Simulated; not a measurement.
# What a change does: single-point calculation on WN2

System: WN2 (3 atoms in the cell).
Method of run 1: DFT PBE, scalar-relativistic, plane waves, PAW, no spin polarisation.

The structure comes from a database or a generator, so it may or may not be a known phase. Text and figures count atoms from 1; the logs count them from 0 in places.

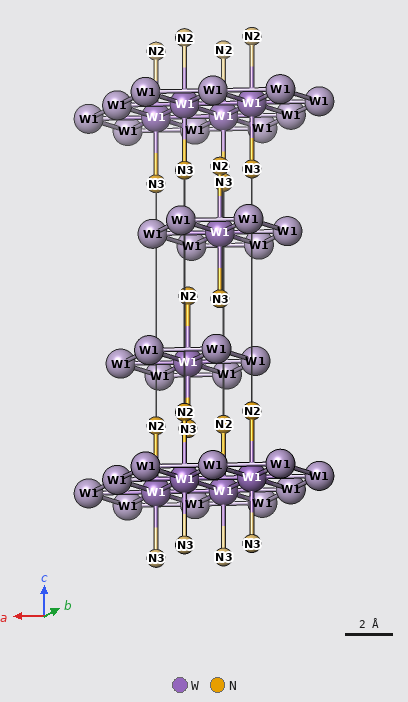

Fig. 1: The input geometry (ball-and-stick view of the cell 3 times as large as that of the calculation, set on its symmetry axes, seen at an oblique angle; neighbours outside the cell are drawn fainter; atoms are numbered from 1 in the order of the input). An atom can appear more than once, as a periodic image.

Input, run 1:
```yaml
crystal:
  lattice:
    - [1.44499924, 0.8342707, 5.46667004]
    - [-1.44499924, 0.8342707, 5.46667004]
    - [0.0, -1.6685414, 5.46667004]
  atoms:
    - { symbol: W, position: [0.0, 0.0, 0.0] }
    - { symbol: "N", position: [0.177, 0.177, 0.177] }
    - { symbol: "N", position: [0.823, 0.823, 0.823] }
basis:
  ecutwfc: 420
kpoints:
  mp_grid: { grid: [6, 6, 6] }
hamiltonian:
  xc: pbe
scf:
  occupations: { method: gaussian, width: 0.1 }
  lower_state_search: "off"
output:
  forces: true
  stress: true
  eigenvalues: true
```

Launched with:
```bash
dft run input.yaml --threads 1 --pin off --max-ram 2560MiB --backend cpu --events-out ev --progress --plain --runs-dir out
```

Hardware: 1 thread of Arm Neoverse V2, 24 GiB of memory available, shared host.

Output, shortened to warnings, some set-up lines, iterations and results (run 1):
```
Basis set: ecut = 420 eV, 781 PW (Γ), FFT grids on a1−a3, a2−a3, a3, exchange–correlation on 40×40×80 points (8 copies of the dense FFT grid, shifted against one another)
Symmetry: 12 space group operations
k-points: 32 of 216
Initial density: superposition of atomic densities (neutral atoms: chi_scale 0, normalization atom), corrected by the library's trained network
[...]
SCF iter   1: F=—  HF=-11144.260022 eV  |F-HF|=—  |Δ(HF+E_count)|=         —  Δρ=9.98e-3  dr2=8.10e-2  ethr=1.77e-3  ⟨swp⟩=5.2  Hψ=2213  notcnv=0
SCF iter   2: F=—  HF=-11144.259364 eV  |F-HF|=—  |Δ(HF+E_count)|=   6.58e-4  Δρ=7.10e-3  dr2=5.32e-2  ethr=3.37e-4  ⟨swp⟩=1.0  Hψ=768  notcnv=0
SCF iter   3: F=—  HF=-11144.255665 eV  |F-HF|=—  |Δ(HF+E_count)|=   3.70e-3  Δρ=1.29e-3  dr2=2.56e-4  ethr=2.22e-4  ⟨swp⟩=1.0  Hψ=512  notcnv=0
SCF iter   4: F=—  HF=-11144.255712 eV  |F-HF|=—  |Δ(HF+E_count)|=   4.68e-5  Δρ=3.43e-4  dr2=3.06e-5  ethr=1.07e-6  ⟨swp⟩=2.2  Hψ=740  notcnv=0
SCF iter   5: F=—  HF=-11144.255721 eV  |F-HF|=—  |Δ(HF+E_count)|=   9.00e-6  Δρ=5.90e-5  dr2=1.20e-6  ethr=1.28e-7  ⟨swp⟩=2.4  Hψ=786  notcnv=0
SCF iter   6: F=—  HF=-11144.255721 eV  |F-HF|=—  |Δ(HF+E_count)|=   8.06e-8  Δρ=2.05e-5  dr2=3.17e-7  ethr=4.17e-10  ⟨swp⟩=6.0  Hψ=2372  notcnv=0
SCF iter   7: F=-11144.255721 eV  HF=-11144.255721 eV  |F-HF|=2.71e-9  |Δ(HF+E_count)|=   3.64e-8  Δρ=3.58e-6  dr2=5.87e-9  ethr=4.17e-10  ⟨swp⟩=4.0  Hψ=1591  notcnv=0
SCF 1 converged in 7 iterations: F = -11144.255721 eV  dr2 = 5.87e-9
SCF converged after 7 iterations
Free energy (F): -11144.255721 eV
Harris-Foulkes:  -11144.255721 eV  (|F-HF|=2.71e-9)
Internal energy: -11144.240098 eV  (E = F + TS)
E sigma→0 (E₀):  -11144.247909 eV
Entropy (-TS):   -0.015623 eV (-5.208 meV/atom)
Fermi energy:    11.860018 eV
--- Per-component energies (eV) ---
  E_band       = -199.251347
  E_kinetic    = 685.678761
  E_local      = -1247.460986  (includes V_loc(G=0)·N_el)
  E_nonlocal   = 96.202790
  E_hartree    = 402.926967
  E_xc         = -379.105699
  E_vxc        = -380.864441  (∫ρ·V_xc dr)
  E_paw        = -8812.997573  (= ΣΔE_a)
  E_vpaw       = -158.661547  (= ΣTr[D̂ρ^β])
  E_aug_tail   = 0.000091  (compensation charges beyond the density's cutoff)
  E_ewald      = -1889.484449
  E_smearing   = -0.015623  (= −TS)
  E_closure    = 0.000000  (closes the sum)
  Σ components = -11144.255721   (vs F -11144.255721, Δ=0.00e0)
--- Forces (eV/Å), atoms counted from 1 ---
  atom   1  W     -0.00000000    -0.00000000     0.00000000
  atom   2  N     -0.00000000    -0.00000000     0.85143316
  atom   3  N      0.00000000     0.00000000    -0.85143316
  max |Σ_I F_I| component: 1.48e-16 eV/Å
--- Stress (GPa, compression-positive) ---
      -19.972659       0.000000      -0.000000
        0.000000     -19.972659       0.000000
       -0.000000       0.000000     -14.603435
  P = ⅓ Tr σ = -18.1829 GPa (-181.829 kbar)
```

Run 2 used a changed input.

The two runs side by side:

| quantity | run 1 | run 2 |
| --- | --- | --- |
| outcome | converged | converged |
| free energy per atom (eV) | −3714.7519 | −3714.7519 |
| energy per atom, smearing taken to zero (eV) | −3714.7493 | −3714.7493 |
| gap on the mesh (eV) | 0.00 | 0.00 |
| pressure (GPa) | −18.18 | −18.18 |
| largest force (eV/Å) | 0.851 | 0.851 |
| SCF iterations | 7 | 22 |
| irreducible k-points | 32 | 32 |
| plane waves at Γ | 781 | 781 |
| net moment of the cell (μB) | – | 0.00 |
| absolute moment of the cell (μB) | – | 0.00 |
| wall time (shared host) | 1.1 s | 3.8 s |

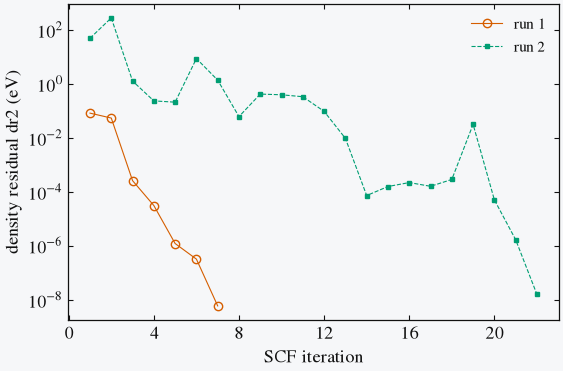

Fig. 2: Convergence of the two runs: density residual dr2 against the SCF iteration. Run 1 takes 7 iterations in all, and run 2 takes 22.

Which change of the input explains these differences?

The change (lines with − go, lines with + come):
```diff
+  populations: true
+magnetization:
+  spin_polarized: true
```

The energy is the same within 0.01 meV per atom. With spin allowed, the absolute moment of the cell comes to 0.00 μB. No starting moments were typed, and not all magnetic orders were tried. The SCF takes 22 iterations against 7. The two runs start from different initial densities, which also moves the count.

Output, shortened to warnings, some set-up lines, iterations and results (run 2):
```
Basis set: ecut = 420 eV, 781 PW (Γ), FFT grids on a1−a3, a2−a3, a3, exchange–correlation on 40×40×80 points (8 copies of the dense FFT grid, shifted against one another)
Symmetry: 12 space group operations
k-points: 32 of 216
Initial density: superposition of atomic densities (chi_scale 0.1, normalization cell, long waves kept (reshape's long-wave potential 0.21 eV rms))
[...]
SCF iter   1: F=—  HF=-11149.201268 eV  |F-HF|=—  |Δ(HF+E_count)|=         —  Δρ=8.65e-2 (↑8.65e-2 ↓8.65e-2)  dr2=4.79e1  dr2_m=0.00e0  M=0.000 μB ∫|m|=0.000 μB  β_m=0.30  …
SCF iter   2: F=—  HF=-11167.531691 eV  |F-HF|=—  |Δ(HF+E_count)|=    1.83e1  Δρ=2.31e-1 (↑2.31e-1 ↓2.31e-1)  dr2=2.72e2  dr2_m=0.00e0  M=0.000 μB ∫|m|=0.000 μB  β_m=0.19  …
SCF iter   3: F=—  HF=-11144.614527 eV  |F-HF|=—  |Δ(HF+E_count)|=    2.29e1  Δρ=2.80e-2 (↑2.80e-2 ↓2.80e-2)  dr2=1.25e0  dr2_m=0.00e0  M=0.000 μB ∫|m|=0.000 μB  β_m=0.60  …
SCF iter   4: F=—  HF=-11141.477731 eV  |F-HF|=—  |Δ(HF+E_count)|=    3.14e0  Δρ=7.80e-2 (↑7.80e-2 ↓7.35e-2)  dr2=2.30e-1  dr2_m=2.01e0  M=3.936 μB ∫|m|=3.936 μB  …
SCF iter   5: F=—  HF=-11143.591693 eV  |F-HF|=—  |Δ(HF+E_count)|=         —  Δρ=3.35e-2 (↑3.35e-2 ↓3.22e-2)  dr2=2.06e-1  dr2_m=3.45e-1  M=2.267 μB ∫|m|=2.267 μB  β_m=0.60  …
[... 13 lines ...]
SCF iter  19: F=—  HF=-11144.258134 eV  |F-HF|=—  |Δ(HF+E_count)|=   2.38e-3  Δρ=2.43e-3 (↑2.43e-3 ↓2.43e-3)  dr2=3.10e-2  dr2_m=0.00e0  M=0.000 μB ∫|m|=0.000 μB  β_m=0.51  …
SCF iter  20: F=—  HF=-11144.255734 eV  |F-HF|=—  |Δ(HF+E_count)|=   2.40e-3  Δρ=9.76e-5 (↑9.76e-5 ↓9.76e-5)  dr2=4.95e-5  dr2_m=0.00e0  M=0.000 μB ∫|m|=0.000 μB  β_m=0.51  …
SCF iter  21: F=—  HF=-11144.255721 eV  |F-HF|=—  |Δ(HF+E_count)|=   1.32e-5  Δρ=1.81e-5 (↑1.81e-5 ↓1.81e-5)  dr2=1.66e-6  dr2_m=0.00e0  M=0.000 μB ∫|m|=0.000 μB  β_m=0.69  …
SCF iter  22: F=-11144.255721 eV  HF=-11144.255721 eV  |F-HF|=1.44e-8  |Δ(HF+E_count)|=   1.31e-7  Δρ=2.02e-6 (↑2.02e-6 ↓2.02e-6)  dr2=1.56e-8  dr2_m=0.00e0  M=0.000 μB …
SCF 1 converged in 22 iterations: F = -11144.255721 eV  dr2 = 1.56e-8
SCF converged after 22 iterations
Magnetization: 0.0000 μB (12.0000 up, 12.0000 down)
Absolute magnetization: 0.0000 μB (∫|ρ↑−ρ↓|)
Spin contamination: 0.0000 ħ² per cell (⟨S²⟩ above its minimum at these occupations)
Per-site moments (μB) at R_I (Å): [(0.0, 1.1921243728622464), (0.0, 0.7023297186372406), (0.0, 0.7023297186372406)]
Free energy (F): -11144.255721 eV
Harris-Foulkes:  -11144.255721 eV  (|F-HF|=1.44e-8)
Internal energy: -11144.240098 eV  (E = F + TS)
E sigma→0 (E₀):  -11144.247909 eV
Entropy (-TS):   -0.015623 eV (-5.208 meV/atom)
Fermi energy:    11.860012 eV
--- Per-component energies (eV) ---
  E_band       = -199.251567
  E_kinetic    = 685.678959
  E_local      = -1247.460932  (includes V_loc(G=0)·N_el)
  E_nonlocal   = 96.202882
  E_hartree    = 402.926668
  E_xc         = -379.105750
  E_vxc        = -380.864509  (∫ρ·V_xc dr)
  E_paw        = -8812.997567  (= ΣΔE_a)
  E_vpaw       = -158.661561  (= ΣTr[D̂ρ^β])
  E_aug_tail   = 0.000091  (compensation charges beyond the density's cutoff)
  E_ewald      = -1889.484449
  E_smearing   = -0.015623  (= −TS)
  E_closure    = -0.000000  (closes the sum)
  Σ components = -11144.255721   (vs F -11144.255721, Δ=0.00e0)
--- Forces (eV/Å), atoms counted from 1 ---
  atom   1  W     -0.00000000     0.00000000    -0.00000000
  atom   2  N     -0.00000000    -0.00000000     0.85144084
  atom   3  N      0.00000000     0.00000000    -0.85144084
  max |Σ_I F_I| component: 3.33e-16 eV/Å
--- Stress (GPa, compression-positive) ---
      -19.972605       0.000000      -0.000000
        0.000000     -19.972605       0.000000
       -0.000000       0.000000     -14.603164
  P = ⅓ Tr σ = -18.1828 GPa (-181.828 kbar)
--- Löwdin populations: 3 sites ---
  site symbol       q [e]    m [muB]
     0      W     13.5861     0.0000
     1      N      5.1329     0.0000
     2      N      5.1329     0.0000
  spilling = 0.006175 (of n_electrons = 24.000000)
```

For both runs: Spin–orbit coupling is left out, which matters for W. The cell is under a tension of 18.2 GPa at this level, so it is not at its volume of zero pressure. For run 2: Warnings: spin is on but no starting moments are given; no lower state was ruled out.
